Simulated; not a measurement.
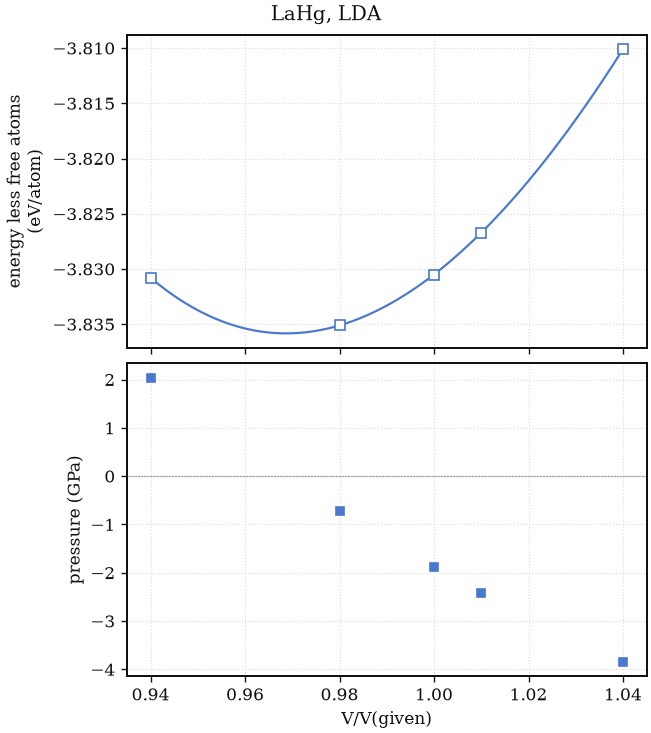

Caption: Energy less free atoms and pressure against V/V(given) for LaHg, space group Pm-3m (No. 221).

V(given) is 28.25 Å³/atom.

A third-order Birch–Murnaghan fit gives V0 = 27.36 Å³/atom, B0 = 63.5 GPa and B′ = 4.6. The energy less free atoms is −3.8308 eV/atom at V/V(given) 0.94 and −3.8101 eV/atom at 1.04; the lowest computed point is at V/V(given) 0.98 (−3.8351 eV/atom). The pressure falls from 2.041 GPa at V/V(given) 0.94 to −3.844 GPa at 1.04, and changes sign near 0.97.

Computed with an electronic-structure code: periodic Kohn-Sham DFT of a crystal at fixed atoms, scaled to the stated factor times the given cell; pressure positive in compression, energy less spherical unpolarised free atoms. Level: LDA, no spin-orbit coupling.

- method: all-electron LAPW
- relativity: scalar
- k mesh: 11×11×11
- occupations: Fermi–Dirac
- smearing width: 0.08 eV
- basis error target: 1 (meV/atom)
- nucleus: Gaussian

Cell as given: a = 3.837 Å, b = 3.837 Å, c = 3.837 Å, α = 90.00°, β = 90.00°, γ = 90.00°; 2 atoms.

Caveats: no spin-orbit coupling on heavy atoms.

Time and hardware: 5 timed runs behind this (inputs of 2 atoms) took 20 to 26 s of wall time each (median 20 s), on one thread of Arm Neoverse V2. Launch command: `dft run input.yaml --threads 1 --pin off --max-ram 3072MiB --backend cpu --events-out ev --progress --plain --runs-dir out`. The hosts were shared, and the program was a development build.
